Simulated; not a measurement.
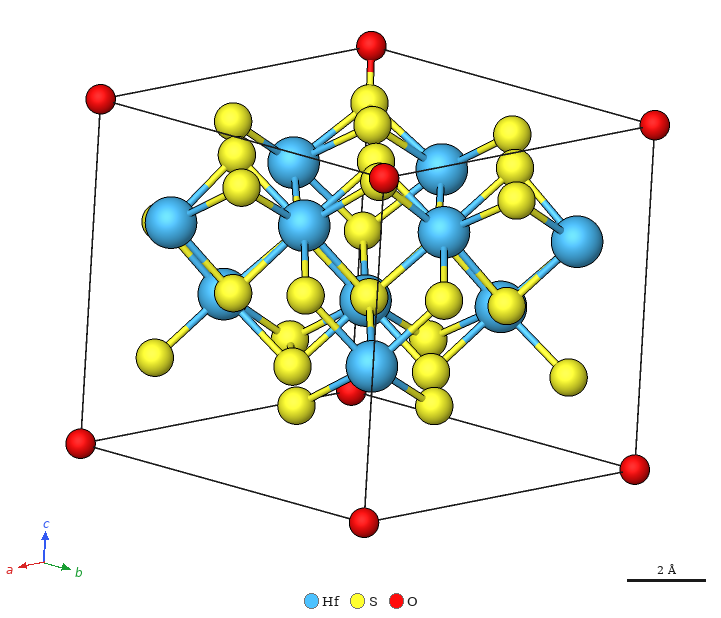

Ball-and-stick drawing of the structure, looking from a general direction. The edges of the simulation cell are marked.

What structure is drawn here?

Chemical formula Hf₈S₂₄O. The structure is triclinic, space group P1. One cell contains 8 Hf, 24 S, 1 O, 33 atoms in all.

Provenance: a structure listed in the Materials Project, repeated into a supercell with a point defect put in. The atoms were relaxed in a fixed cell with DFT PBEsol, scalar-relativistic, plane waves, PAW.

The PBEsol relaxation behind this (33 atoms in its input) took 1.8 min of wall time on 4 threads of AMD EPYC 9R45 (Zen 5), with a peak memory of 2.8 GiB. The host was shared, and the program was a development build.
